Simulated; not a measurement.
**AlCu3: 8 runs along one coordinate**

System: AlCu3 (4 atoms in the cell).
Method: DFT PBEsol, scalar-relativistic, plane waves, PAW, PAW set soft_1, no spin polarisation.

The 8 runs differ only in the geometry, by a strain of the cell at fixed fractional positions. Against run 4, the strain is εxx = η, εxy = 0.06 η and εyy = η. The structure derives from a Materials Project entry.

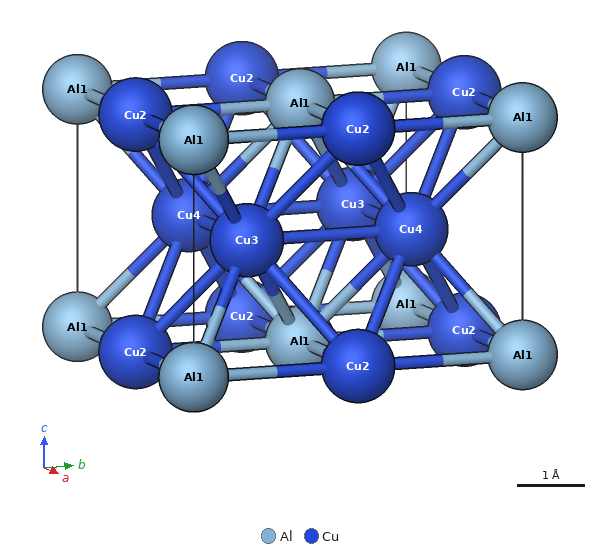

Figure 1. The structure of run 4 (ball-and-stick view of the cell 2 times as large as that of the calculation, set on its symmetry axes, seen slightly off an axis; atoms are numbered from 1 in the order of the input). An atom can appear more than once, as a periodic image.

### Input of run 4
```yaml
crystal:
  lattice:
    - [3.5682227263, -0.1997478371, 0.0]
    - [-0.1997478371, 3.5682227263, 0.0]
    - [0.0, 0.0, 3.6317788563]
  atoms:
    - { symbol: Al, position: [0.0, 0.0, 0.0] }
    - { symbol: Cu, position: [0.5, 0.5, 0.0] }
    - { symbol: Cu, position: [0.5, 0.0, 0.5] }
    - { symbol: Cu, position: [0.0, 0.5, 0.5] }
basis:
  ecutwfc: 520.0
kpoints:
  mp_grid: { grid: [12, 12, 12] }
hamiltonian:
  xc: pbesol
  pseudopotentials: { kind: paw, paw: { folder: soft_1 } }
scf:
  occupations: { method: gaussian, width: 0.15 }
output:
  forces: true
  stress: true
  eigenvalues: true
```

Command:
```bash
dft run input.yaml --threads 2 --pin off --max-ram 4096MiB --backend cpu --events-out ev --progress --plain --runs-dir out
```

Lattice vectors (Å) and fractional positions of run 4:
```
   3.568223   -0.199748    0.000000
  -0.199748    3.568223    0.000000
   0.000000    0.000000    3.631779
Al  0.000000  0.000000  0.000000
Cu  0.500000  0.500000  0.000000
Cu  0.500000  0.000000  0.500000
Cu -0.000000  0.500000  0.500000
```

Run 5 differs from it as follows:
```diff
-    - [3.5682227263, -0.1997478371, 0.0]
-    - [-0.1997478371, 3.5682227263, 0.0]
+    - [3.6317788563, -0.1997478371, 0.0]
+    - [-0.1997478371, 3.6317788563, 0.0]
```

### Results, with one run withheld

```tsv
run	strain parameter η (%)	free energy per atom, from the lowest run given (meV)	pressure (GPa)
1	−5.3603	208.91	35.71
2	−3.5735	120.93	24.93
3	−1.7868	59.69	15.92
4	0.0000	21.28	8.38
5	1.7868	?	?
6	3.5735	0.00	−3.10
7	5.3603	11.45	−7.40
8	7.1471	34.56	−10.94
```

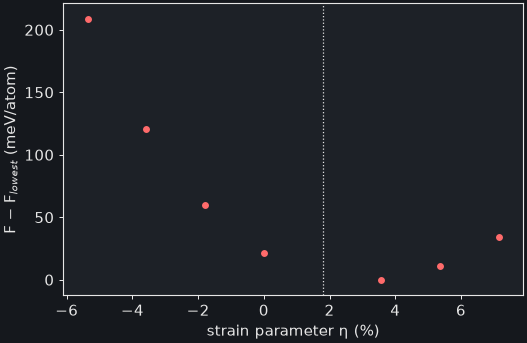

Figure 2. Free energy per atom of the runs given; the dotted line marks run 5.

What should run 5 give?

A cubic polynomial in the coordinate, fitted to the 7 runs given, misses them by at most 0.38 meV per atom. With x = η − 0.7658, it reads F = 10.588 − 11.256 x + 2.9067 x² − 0.087424 x³ (meV per atom). At run 5 it gives 2.03 meV per atom, and the run itself gives 2.46. The fit has its minimum at η = 2.9093 %.

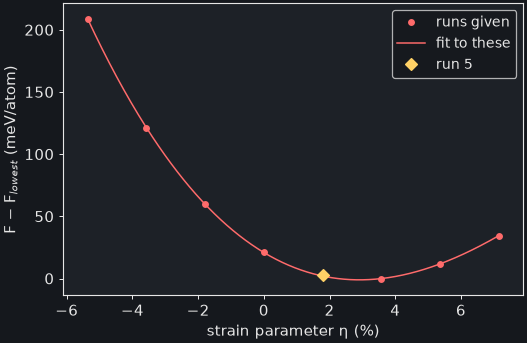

Figure 3. The fit and the withheld run.

### Output, shortened to warnings, some set-up lines, iterations and results (run 5)
```
Warning: [file] the record states the generating functional pbe (its physics header spells it `PBE`), which answers neither for hamiltonian.xc's functional nor for the pbesol family's — results may be inconsistent (PPs are generated against a specific XC)
Warning: [file] the record states the generating functional pbe (its physics header spells it `PBE`), which answers neither for hamiltonian.xc's functional nor for the pbesol family's — results may be inconsistent (PPs are generated against a specific XC)
Basis set: ecut = 520 eV, 1291 PW (Γ), exchange–correlation on 60×60×60 points (8 copies of the dense FFT grid, shifted against one another)
Symmetry: 8 space group operations
k-points: 301 of 1728
Initial density: superposition of atomic densities (chi_scale 0.1, normalization cell, long waves kept (reshape's long-wave potential 0.00 eV rms))
[...]
SCF iter   1: F=—  HF=-20296.728923 eV  |F-HF|=—  |Δ(HF+E_count)|=         —  Δρ=3.31e-1  dr2=3.38e1  ethr=3.10e-3  ⟨swp⟩=4.7  Hψ=36636  notcnv=0  defer=3
SCF iter   2: F=—  HF=-20292.428785 eV  |F-HF|=—  |Δ(HF+E_count)|=    4.30e0  Δρ=8.77e-2  dr2=3.23e0  ethr=3.10e-3  ⟨swp⟩=2.1  Hψ=23758  notcnv=0  defer=363
SCF iter   3: F=—  HF=-20291.658509 eV  |F-HF|=—  |Δ(HF+E_count)|=   7.70e-1  Δρ=5.27e-2  dr2=1.23e0  ethr=3.10e-3  ⟨swp⟩=2.0  Hψ=14435  notcnv=0  defer=392
SCF iter   4: F=—  HF=-20291.449144 eV  |F-HF|=—  |Δ(HF+E_count)|=   2.09e-1  Δρ=1.05e-2  dr2=6.19e-2  ethr=2.05e-3  ⟨swp⟩=2.2  Hψ=16084  notcnv=0  defer=393
SCF iter   5: F=—  HF=-20291.483119 eV  |F-HF|=—  |Δ(HF+E_count)|=   3.40e-2  Δρ=3.50e-3  dr2=3.75e-3  ethr=1.03e-4  ⟨swp⟩=2.0  Hψ=19797  notcnv=0  defer=395
SCF iter   6: F=—  HF=-20291.485715 eV  |F-HF|=—  |Δ(HF+E_count)|=   2.60e-3  Δρ=2.31e-3  dr2=1.81e-3  ethr=6.25e-6  ⟨swp⟩=2.0  Hψ=19326  notcnv=0  defer=395
SCF iter   7: F=—  HF=-20291.485407 eV  |F-HF|=—  |Δ(HF+E_count)|=   3.09e-4  Δρ=5.53e-4  dr2=2.44e-4  ethr=3.01e-6  ⟨swp⟩=2.0  Hψ=19357  notcnv=0  defer=395
SCF iter   8: F=—  HF=-20291.485325 eV  |F-HF|=—  |Δ(HF+E_count)|=   8.16e-5  Δρ=1.55e-4  dr2=1.59e-5  ethr=4.06e-7  ⟨swp⟩=2.0  Hψ=15117  notcnv=0  defer=395
SCF iter   9: F=—  HF=-20291.485315 eV  |F-HF|=—  |Δ(HF+E_count)|=   9.94e-6  Δρ=3.41e-5  dr2=5.85e-7  ethr=2.65e-8  ⟨swp⟩=2.0  Hψ=15810  notcnv=0  defer=395
SCF iter  10: F=—  HF=-20291.485315 eV  |F-HF|=—  |Δ(HF+E_count)|=   2.70e-7  Δρ=7.37e-6  dr2=2.08e-8  ethr=1.67e-10  ⟨swp⟩=9.5  Hψ=51247  notcnv=0
SCF iter  11: F=-20291.485315 eV  HF=-20291.485315 eV  |F-HF|=8.26e-9  |Δ(HF+E_count)|=   1.27e-8  Δρ=4.54e-6  dr2=6.48e-9  ethr=3.46e-11  ⟨swp⟩=3.2  Hψ=31044  notcnv=0
SCF 1 converged in 11 iterations: F = -20291.485315 eV  dr2 = 6.48e-9
SCF converged after 11 iterations
Free energy (F): -20291.485315 eV
Harris-Foulkes:  -20291.485315 eV  (|F-HF|=8.26e-9)
Internal energy: -20291.473623 eV  (E = F + TS)
E sigma→0 (E₀):  -20291.479469 eV
Entropy (-TS):   -0.011692 eV (-2.923 meV/atom)
Fermi energy:    15.173871 eV
--- Per-component energies (eV) ---
  E_band       = -1169.926096
  E_kinetic    = 813.567424
  E_local      = -15273.439999  (includes V_loc(G=0)·N_el)
  E_nonlocal   = 2678.165385
  E_hartree    = 6563.808791
  E_xc         = -246.547705
  E_vxc        = -300.484646  (∫ρ·V_xc dr)
  E_paw        = -5788.590213  (= ΣΔE_a)
  E_vpaw       = -2215.357371  (= ΣTr[D̂ρ^β])
  E_aug_tail   = 0.001032  (compensation charges beyond the density's cutoff)
  E_ewald      = -9039.076085
  E_core_change = 0.637747  (= ΣΔE_core)
  E_smearing   = -0.011692  (= −TS)
  E_closure    = -0.000000  (closes the sum)
  Σ components = -20291.485315   (vs F -20291.485315, Δ=0.00e0)
--- Forces (eV/Å), atoms counted from 1 ---
  atom   1  Al    -0.00000000    -0.00000000     0.00000000
  atom   2  Cu     0.00000000     0.00000000     0.00000000
  atom   3  Cu    -0.00000000     0.00000000     0.00000000
  atom   4  Cu     0.00000000    -0.00000000     0.00000000
  max |Σ_I F_I| component: 1.42e-28 eV/Å
--- Stress (GPa, compression-positive) ---
        3.265200      11.035403       0.000000
       11.035403       3.265200       0.000000
        0.000000       0.000000      -0.225045
  P = ⅓ Tr σ = 2.1018 GPa (21.018 kbar)
```

The program warns: the PAW datasets were made with another functional.

Run times: 8 timed runs behind this (PBEsol single point; inputs of 4 atoms) took 9.4 to 11 s of wall time each (median 10 s), on 2 threads of Intel Xeon 6975P-C (Granite Rapids). The hosts were shared, and the program was a development build.
